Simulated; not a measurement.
# Mg$_{8}$AuO$_{8}$: geometry relaxation (part 3 of 3)

Mg$_{8}$AuO$_{8}$ (defect cell, 17 atoms in the cell); DFT PBE, scalar-relativistic, plane waves, PAW, PAW set soft_1, spin-polarised; cutoff 420 eV, 2×2×2 k-mesh, Fermi–Dirac smearing of 0.05 eV, collinear spins. The structure derives from an entry of the Crystallography Open Database. It belongs to a series of runs on one base structure; here: start relaxed.

Geometry of the input (Å; fractional positions):
```
0.0000  3.8050  3.8050
3.8050  0.0000  3.8050
3.8050  3.8050  0.0000
Mg 0.0000  0.0000  0.0000
O  0.2500  0.2500  0.2500
Mg 0.0000  -0.0000  0.5000
O  0.2500  0.2500  0.7500
Mg 0.0000  0.5000  -0.0000
O  0.2500  0.7500  0.2500
Mg 0.0000  0.5000  0.5000
O  0.2500  0.7500  0.7500
Mg 0.5000  0.0000  -0.0000
O  0.7500  0.2500  0.2500
Mg 0.5000  -0.0000  0.5000
O  0.7500  0.2500  0.7500
Mg 0.5000  0.5000  -0.0000
O  0.7500  0.7500  0.2500
Mg 0.5000  0.5000  0.5000
O  0.7500  0.7500  0.7500
Au 0.6162  0.6361  0.6205
```

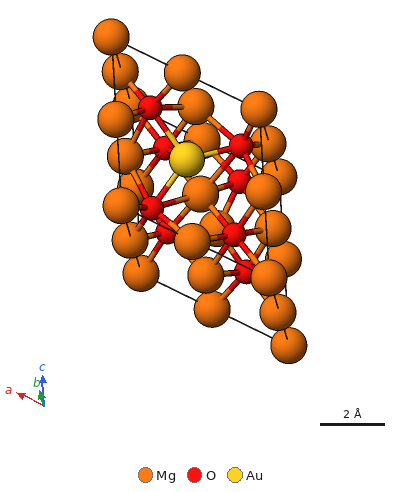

*The geometry at step 10 of the log (ball-and-stick view of the cell of the calculation, seen at an oblique angle).*

**Trajectory as extended XYZ, continued**
```
17
Lattice="0.0000 3.8050 3.8050 3.8050 0.0000 3.8050 3.8050 3.8050 0.0000" Properties=species:S:1:pos:R:3:forces:R:3 step=4 energy=-33055.88110
Mg    0.0188    0.0204    0.0192   -0.0206   0.0495   0.0005
O     1.8635    1.8586    1.8625   -0.2491  -0.2152  -0.2441
Mg    1.8839    1.8863    0.0176   -0.0215   0.0556  -0.0037
O     3.8511    3.8460    1.8588    0.2321   0.2708  -0.2542
Mg    1.8798    0.0229    1.8799   -0.0431   0.0663  -0.0241
O     3.8426    1.8633    3.8417    0.2182  -0.2113   0.2219
Mg    3.6377    2.0736    2.0653   -0.0437   0.0130   0.0789
O     5.8776    3.6407    3.6263    0.0483  -0.0402  -0.0645
Mg    0.0163    1.8872    1.8850   -0.0242   0.0548  -0.0028
O     1.8573    3.8484    3.8527   -0.2675   0.2792   0.2438
Mg    2.1004    3.6121    2.1038    0.0192  -0.0670  -0.0121
O     3.6587    5.8584    3.6613    0.0559  -0.0471   0.0556
Mg    2.0703    2.0818    3.6324    0.0755  -0.0208  -0.0357
O     3.6310    3.6479    5.8733   -0.0435  -0.0190   0.0265
Mg    3.6166    3.6292    3.6196    0.0302  -0.0827   0.0041
O     5.8588    5.8743    5.8617   -0.0156   0.0103  -0.0162
Au    4.7769    4.7149    4.7639    0.0494  -0.0963   0.0264
17
Lattice="0.0000 3.8050 3.8050 3.8050 0.0000 3.8050 3.8050 3.8050 0.0000" Properties=species:S:1:pos:R:3:forces:R:3 step=5 energy=-33055.88752
Mg    0.0107    0.0219    0.0133    0.3029   0.0989   0.2194
O     1.8536    1.8456    1.8524   -0.1009   0.2323   0.0141
Mg    1.8950    1.9110    0.0012   -0.0842  -0.3581   0.1336
O     3.8586    3.8565    1.8498   -0.3086   0.1398   0.1881
Mg    1.8629    0.0417    1.8642   -0.2319   0.1633  -0.2849
O     3.8531    1.8485    3.8503    0.0141   0.0884   0.1030
Mg    3.6534    2.0538    2.0572   -0.1120   0.1743  -0.0664
O     5.8789    3.6632    3.5902    0.2385  -0.2654  -0.2273
Mg   -0.0068    1.9162    1.9019    0.1729  -0.3140  -0.0971
O     1.8495    3.8582    3.8572    0.1707   0.0424  -0.3205
Mg    2.1266    3.5708    2.1226    0.1401   0.1131   0.2393
O     3.6867    5.8542    3.6993   -0.1431   0.0038  -0.2376
Mg    2.0695    2.0626    3.6438   -0.1606   0.1791  -0.0725
O     3.5944    3.6799    5.8745   -0.1385  -0.2874   0.1823
Mg    3.6252    3.6088    3.6243   -0.2064   0.3278  -0.1609
O     5.8247    5.9097    5.8371    0.2443  -0.0048   0.1717
Au    4.8055    4.6630    4.7858    0.2027  -0.3334   0.2157
17
Lattice="0.0000 3.8050 3.8050 3.8050 0.0000 3.8050 3.8050 3.8050 0.0000" Properties=species:S:1:pos:R:3:forces:R:3 step=6 energy=-33055.90412
Mg    0.0172    0.0232    0.0180    0.0028  -0.0653   0.0025
O     1.8514    1.8502    1.8524    0.0788   0.1645   0.0783
Mg    1.8899    1.8978    0.0085    0.0240   0.0452  -0.0173
O     3.8553    3.8605    1.8515   -0.1075  -0.1125   0.0878
Mg    1.8654    0.0382    1.8658    0.0086  -0.0683  -0.0130
O     3.8525    1.8522    3.8519   -0.0972   0.1610  -0.0755
Mg    3.6464    2.0626    2.0601   -0.0017   0.0438  -0.0736
O     5.8818    3.6516    3.5999    0.0599  -0.0935  -0.1032
Mg    0.0035    1.9018    1.8946   -0.0197   0.0476   0.0055
O     1.8498    3.8613    3.8552    0.1003  -0.1242  -0.0939
Mg    2.1190    3.5867    2.1190    0.0874  -0.0381   0.1123
O     3.6779    5.8514    3.6849   -0.0323   0.0498  -0.0431
Mg    2.0684    2.0713    3.6390   -0.0912   0.0569   0.0083
O     3.6060    3.6648    5.8763   -0.0957  -0.1019   0.0388
Mg    3.6198    3.6199    3.6210   -0.0683   0.0965  -0.0448
O     5.8396    5.8952    5.8473    0.0554   0.1041   0.0281
Au    4.7976    4.6770    4.7796    0.0962  -0.1652   0.1028
17
Lattice="0.0000 3.8050 3.8050 3.8050 0.0000 3.8050 3.8050 3.8050 0.0000" Properties=species:S:1:pos:R:3:forces:R:3 step=7 energy=-33055.92204
Mg    0.0191    0.0201    0.0190    0.0575   0.1732   0.0664
O     1.8467    1.8549    1.8488    0.0884  -0.0333   0.0720
Mg    1.8957    1.9109   -0.0025   -0.1704  -0.0843   0.1382
O     3.8515    3.8630    1.8524    0.0240  -0.0549   0.0215
Mg    1.8543    0.0450    1.8542   -0.0773   0.1413  -0.0802
O     3.8509    1.8592    3.8524   -0.0550   0.0175  -0.0682
Mg    3.6526    2.0509    2.0545    0.1020  -0.0336  -0.2209
O     5.8906    3.6617    3.5772   -0.0556   0.0131  -0.0222
Mg   -0.0075    1.9152    1.9009    0.1453  -0.1048  -0.1866
O     1.8505    3.8632    3.8513    0.0111  -0.0238   0.0331
Mg    2.1383    3.5679    2.1383    0.0047   0.0262   0.0175
O     3.6927    5.8422    3.6993    0.0111  -0.0301  -0.0039
Mg    2.0604    2.0607    3.6460   -0.1998  -0.0020   0.0753
O     3.5845    3.6751    5.8825   -0.0213  -0.0020  -0.0478
Mg    3.6187    3.6277    3.6215   -0.0862   0.0932  -0.0757
O     5.8259    5.9091    5.8324    0.0545   0.1194   0.0505
Au    4.8164    4.6391    4.7970    0.1670  -0.2149   0.2311
17
Lattice="0.0000 3.8050 3.8050 3.8050 0.0000 3.8050 3.8050 3.8050 0.0000" Properties=species:S:1:pos:R:3:forces:R:3 step=8 energy=-33055.95664
Mg    0.0269    0.0191    0.0239    0.0459   0.5085   0.1040
O     1.8289    1.8620    1.8342    0.1542  -0.3867   0.1190
Mg    1.9114    1.9593   -0.0407   -0.5443  -0.2883   0.4382
O     3.8430    3.8774    1.8517    0.2133   0.1729  -0.0362
Mg    1.8059    0.0835    1.8046   -0.2737   0.4722  -0.2385
O     3.8458    1.8782    3.8529   -0.1454  -0.1807  -0.2282
Mg    3.6824    2.0016    2.0238    0.5079  -0.3549  -0.5649
O     5.9200    3.7081    3.4848   -1.1964   0.5689   1.2294
Mg   -0.0461    1.9643    1.9190    0.4509  -0.3722  -0.5715
O     1.8484    3.8769    3.8415   -0.1004   0.2702   0.2024
Mg    2.2185    3.4869    2.2172   -0.0126  -0.1741  -0.0360
O     3.7568    5.8011    3.7635   -0.3505  -0.0221  -0.3580
Mg    2.0227    2.0165    3.6773   -0.5199  -0.3605   0.4695
O     3.4962    3.7231    5.9032    1.2274   0.5343  -1.1655
Mg    3.6141    3.6568    3.6223    0.6412   0.6503   0.6117
O     5.7681    5.9715    5.7721   -0.2612  -0.6234  -0.2394
Au    4.8984    4.4795    4.8737    0.1636  -0.4142   0.2641
17
Lattice="0.0000 3.8050 3.8050 3.8050 0.0000 3.8050 3.8050 3.8050 0.0000" Properties=species:S:1:pos:R:3:forces:R:3 step=9 energy=-33056.38660
Mg    0.0157    0.0408    0.0152   -0.2159  -0.1598  -0.2851
O     1.8285    1.8468    1.8341    0.2978   0.0222   0.2802
Mg    1.8813    1.9932   -0.0519    0.0305  -0.0527  -0.0303
O     3.8498    3.8970    1.8528   -0.3259  -0.1103   0.0093
Mg    1.7597    0.1187    1.7600    0.8371  -0.5813   0.7746
O     3.8193    1.8996    3.8244   -0.5619   0.3696  -0.5936
Mg    3.7381    1.9496    1.9684   -0.0551   0.2706  -0.4205
O     5.8999    3.7654    3.4405   -1.3347   0.3060   0.3444
Mg   -0.0562    1.9903    1.8870   -0.0354  -0.0259   0.0159
O     1.8450    3.9011    3.8467   -0.0088  -0.0991  -0.4168
Mg    2.3153    3.3861    2.3110    0.3314  -0.6342   0.4138
O     3.7621    5.7668    3.7663    0.0414  -0.0998   0.0452
Mg    1.9634    1.9680    3.7337   -0.4451   0.1162   0.0149
O     3.4528    3.7750    5.8766    0.3037   0.1598  -1.2011
Mg    3.6455    3.7307    3.6595    0.4271   0.9103   0.4414
O     5.7249    6.0000    5.7267   -0.1778  -0.1890  -0.1647
Au    4.9962    4.3366    4.9738    0.8914  -0.2025   0.7724
17
Lattice="0.0000 3.8050 3.8050 3.8050 0.0000 3.8050 3.8050 3.8050 0.0000" Properties=species:S:1:pos:R:3:forces:R:3 step=10 energy=-33057.07951
Mg   -0.0060    0.0335   -0.0101   -0.1846   0.3849  -0.1698
O     1.8317    1.8380    1.8397   -0.0294  -0.4973  -0.0319
Mg    1.8789    2.0274   -0.0851   -0.2073  -0.3910   0.3777
O     3.8423    3.9025    1.8584    0.2881   0.3970  -0.1765
Mg    1.7360    0.1283    1.7335    0.1423  -0.1118   0.0642
O     3.7756    1.9463    3.7826   -0.9940   0.7392  -1.0501
Mg    3.7678    1.9215    1.9191    0.8443  -0.9229  -1.1109
O     5.8678    3.8062    3.3838   -2.0827   0.6542   1.7356
Mg   -0.0898    2.0243    1.8863    0.3921  -0.4206  -0.2362
O     1.8486    3.9056    3.8347   -0.2304   0.4124   0.3584
Mg    2.4130    3.2832    2.4094    1.3883  -2.0150   1.4080
O     3.7946    5.7427    3.8003   -0.8378   0.4924  -0.8145
Mg    1.9102    1.9357    3.7659   -1.0609  -0.9673   0.7616
O     3.3988    3.8126    5.8410    1.7110   0.5300  -2.0147
Mg    3.6814    3.8100    3.7004    1.4474   1.7594   1.4142
O     5.6819    6.0362    5.6829   -0.2563  -1.4011  -0.2238
Au    5.1086    4.2119    5.0824   -0.3305   1.3571  -0.2922
17
Lattice="0.0000 3.8050 3.8050 3.8050 0.0000 3.8050 3.8050 3.8050 0.0000" Properties=species:S:1:pos:R:3:forces:R:3 step=11 energy=-33057.85424
Mg   -0.0203    0.0486   -0.0230   -0.0098   0.4800  -0.0529
O     1.8327    1.8155    1.8414   -0.0545   0.5868  -0.1131
Mg    1.8631    2.0251   -0.0776   -0.4465  -0.0941   0.1424
O     3.8624    3.9044    1.8616   -0.9618   0.2792  -0.2234
Mg    1.7278    0.1253    1.7240    1.1051  -1.1550   1.1437
O     3.7350    1.9878    3.7411   -0.6025   0.6024  -0.6501
Mg    3.7839    1.8958    1.8830    0.1341   0.0086  -0.8935
O     5.8466    3.8195    3.3877   -1.9971   0.2807   1.0701
Mg   -0.0808    2.0187    1.8689    0.1454  -0.0972  -0.4789
O     1.8501    3.9077    3.8582   -0.2302   0.2817  -1.1101
Mg    2.4627    3.2330    2.4605    0.9914  -1.6186   1.0637
O     3.7621    5.7634    3.7656   -0.1526   0.3575  -0.0767
Mg    1.8726    1.9093    3.7806   -0.8268  -0.0701   0.0753
O     3.4039    3.8215    5.8185    0.9472   0.1543  -1.8018
Mg    3.7142    3.8748    3.7349    0.3257   0.9491   0.2753
O     5.6817    6.0130    5.6797    0.0980   0.1101   0.1974
Au    5.1435    4.2026    5.1196    1.5349  -1.0555   1.4329
17
Lattice="0.0000 3.8050 3.8050 3.8050 0.0000 3.8050 3.8050 3.8050 0.0000" Properties=species:S:1:pos:R:3:forces:R:3 step=12 energy=-33059.17807
Mg   -0.0391    0.0845   -0.0416   -0.3361   0.3575  -0.3744
O     1.8333    1.8072    1.8428   -0.5818  -0.2614  -0.6933
Mg    1.8232    2.0388   -0.0748   -0.1512  -0.3273  -0.1468
O     3.8517    3.9060    1.8666   -0.2487   0.8745  -0.7420
Mg    1.7225    0.1076    1.7203    0.8722  -0.3461   0.6990
O     3.6654    2.0633    3.6688    0.6156  -0.5704   0.6238
Mg    3.8206    1.8548    1.8009    0.0908   0.3134  -0.5421
O     5.7793    3.8461    3.3961   -1.1981   0.2190   0.5991
Mg   -0.0763    2.0285    1.8280   -0.1682  -0.2553  -0.2018
O     1.8529    3.9088    3.8437   -0.7122   0.9027  -0.1380
Mg    2.5698    3.1096    2.5681    1.9912  -1.7985   2.0340
O     3.7400    5.7948    3.7434   -0.3133   0.8989  -0.1879
Mg    1.7892    1.8661    3.8137   -0.4557   0.2669   0.1106
O     3.4083    3.8388    5.7557    0.6798   0.2104  -1.0337
Mg    3.7625    3.9836    3.7831    0.0776   0.0009  -0.0491
O     5.6800    6.0228    5.6776    0.0095  -1.0371   0.1046
Au    5.2581    4.1045    5.2328   -0.1714   0.5519  -0.0621
17
Lattice="0.0000 3.8050 3.8050 3.8050 0.0000 3.8050 3.8050 3.8050 0.0000" Properties=species:S:1:pos:R:3:forces:R:3 step=13 energy=-33059.81874
Mg   -0.0955    0.1165   -0.0944   -0.1251   0.0104  -0.0730
O     1.8222    1.8105    1.8238    0.4096   0.1099   0.3971
Mg    1.8084    2.0258   -0.0792   -0.0413   0.1465   0.0097
O     3.8415    3.9342    1.8251   -0.0931  -0.4835   0.3269
Mg    1.7410    0.0885    1.7331    0.0286   0.0803   0.0279
O     3.7102    2.0055    3.7100   -0.1009   0.1847  -0.0576
Mg    3.8457    1.8664    1.7189    0.0424  -0.0303   0.1090
O     5.6764    3.8684    3.4150   -0.1388   0.0413  -0.3100
Mg   -0.0788    2.0224    1.8102   -0.0204   0.1115  -0.0653
O     1.8196    3.9372    3.8354    0.3458  -0.4597  -0.0475
Mg    2.6877    3.0030    2.6895    0.3863  -0.1026   0.3255
O     3.6959    5.8600    3.7000    0.1013  -0.0478   0.1163
Mg    1.7116    1.8731    3.8443    0.1592  -0.0514   0.0437
O     3.4263    3.8619    5.6768   -0.3640   0.0412  -0.1372
Mg    3.8046    4.0408    3.8043   -0.0225  -0.1414  -0.0274
O     5.6847    5.9970    5.6866    0.0602   0.5318   0.0452
Au    5.3398    4.0545    5.3254   -0.6272   0.0588  -0.6832
17
Lattice="0.0000 3.8050 3.8050 3.8050 0.0000 3.8050 3.8050 3.8050 0.0000" Properties=species:S:1:pos:R:3:forces:R:3 step=14 energy=-33059.89578
Mg   -0.1161    0.1417   -0.1143    0.1008  -0.1729   0.0970
O     1.8708    1.7702    1.8677   -0.0269   0.2368  -0.0231
Mg    1.8327    2.0537   -0.0475    0.0637  -0.2543  -0.1227
O     3.8048    3.9706    1.8233   -0.0430   0.0869  -0.0079
Mg    1.6948    0.0333    1.6919   -0.0485  -0.0175  -0.0721
O     3.7238    2.0231    3.7237   -0.1222  -0.0030  -0.1142
Mg    3.8921    1.8481    1.7618   -0.0203   0.1360  -0.0894
O     5.6486    3.8997    3.3650    0.0493   0.0800   0.2193
Mg   -0.0451    2.0521    1.8327   -0.1270  -0.2482   0.0577
O     1.8213    3.9722    3.8016    0.0095   0.0769  -0.0196
Mg    2.6965    3.0086    2.6960    0.0594   0.0251   0.0614
O     3.7390    5.9113    3.7392   -0.0344   0.0311  -0.0283
Mg    1.7604    1.8506    3.8908   -0.0783   0.1333  -0.0222
O     3.3690    3.8963    5.6497    0.2286   0.0882   0.0488
Mg    3.7648    4.1132    3.7657   -0.1946   0.0953  -0.1914
O     5.7216    5.9203    5.7206   -0.0622  -0.1620  -0.0659
Au    5.2623    3.9009    5.2571    0.2449  -0.1305   0.2708
17
Lattice="0.0000 3.8050 3.8050 3.8050 0.0000 3.8050 3.8050 3.8050 0.0000" Properties=species:S:1:pos:R:3:forces:R:3 step=15 energy=-33059.90804
Mg   -0.1095    0.1345   -0.1088    0.0175   0.0076   0.0143
O     1.8692    1.7785    1.8673   -0.0047   0.0068  -0.0034
Mg    1.8281    2.0455   -0.0583    0.0340  -0.0180   0.0005
O     3.8076    3.9746    1.8271    0.0411  -0.0050  -0.0245
Mg    1.6999    0.0382    1.6976    0.0055   0.0108   0.0120
O     3.7203    2.0165    3.7198    0.0335  -0.0167   0.0337
Mg    3.8882    1.8523    1.7517   -0.0078   0.0232  -0.0045
O     5.6552    3.9027    3.3737    0.0016  -0.0117  -0.0433
Mg   -0.0567    2.0450    1.8276    0.0008  -0.0161   0.0353
O     1.8271    3.9750    3.8056   -0.0224  -0.0080   0.0398
Mg    2.7053    3.0093    2.7042   -0.0162  -0.0008  -0.0135
O     3.7327    5.9110    3.7323   -0.0182   0.0050  -0.0193
Mg    1.7518    1.8529    3.8866   -0.0035   0.0234  -0.0095
O     3.3762    3.9018    5.6562   -0.0427  -0.0098   0.0000
Mg    3.7671    4.1172    3.7673   -0.0453   0.0102  -0.0470
O     5.7133    5.9208    5.7120   -0.0048   0.0147  -0.0066
Au    5.2656    3.8901    5.2630    0.0308  -0.0148   0.0353
17
Lattice="0.0000 3.8050 3.8050 3.8050 0.0000 3.8050 3.8050 3.8050 0.0000" Properties=species:S:1:pos:R:3:forces:R:3 step=16 energy=-33059.90804
Mg   -0.1095    0.1345   -0.1088    0.0171   0.0087   0.0139
O     1.8692    1.7785    1.8673   -0.0043   0.0065  -0.0030
Mg    1.8281    2.0455   -0.0583    0.0328  -0.0176   0.0012
O     3.8076    3.9746    1.8271    0.0408  -0.0051  -0.0246
Mg    1.6999    0.0382    1.6976    0.0056   0.0114   0.0120
O     3.7203    2.0165    3.7198    0.0334  -0.0169   0.0336
Mg    3.8882    1.8523    1.7517   -0.0080   0.0225  -0.0035
O     5.6552    3.9027    3.3737    0.0020  -0.0116  -0.0440
Mg   -0.0567    2.0450    1.8276    0.0015  -0.0157   0.0341
O     1.8271    3.9750    3.8056   -0.0225  -0.0081   0.0394
Mg    2.7053    3.0093    2.7042   -0.0164  -0.0015  -0.0137
O     3.7327    5.9110    3.7323   -0.0180   0.0051  -0.0190
Mg    1.7518    1.8529    3.8866   -0.0024   0.0227  -0.0097
O     3.3762    3.9018    5.6562   -0.0433  -0.0097   0.0004
Mg    3.7671    4.1172    3.7673   -0.0447   0.0092  -0.0464
O     5.7133    5.9208    5.7120   -0.0049   0.0142  -0.0066
Au    5.2656    3.8901    5.2630    0.0313  -0.0139   0.0358
```

**Results in brief**

```json
{"quantity": "outcome", "value": "converged"}
{"quantity": "electrons treated", "value": "147"}
{"quantity": "free energy", "value": "−33059.9080 eV"}
{"quantity": "Fermi energy", "value": "23.239 eV"}
{"quantity": "net moment of the cell", "value": "0.00 μB"}
{"quantity": "integrated absolute moment", "value": "0.01 μB"}
{"quantity": "final volume", "value": "110.18 Å³"}
{"quantity": "largest force (length of the vector) at the end", "value": "0.065 eV/Å"}
{"quantity": "hardware", "value": "2 threads of Intel Xeon @ 2.60GHz (Ice Lake), 24 GiB of memory available, shared host"}
{"quantity": "wall time", "value": "72 s (CPU time 2.3 min)"}
{"quantity": "peak memory", "value": "0.55 GiB"}
```

The electronic state found may not be the lowest one. Warnings of the run: a screening estimate came out negative during mixing; starting moments were lost or changed. The input asks for low accuracy. Spin–orbit coupling is left out, which matters for Au. The k-point mesh may be coarse for a cell of this size, so the results may not be converged.
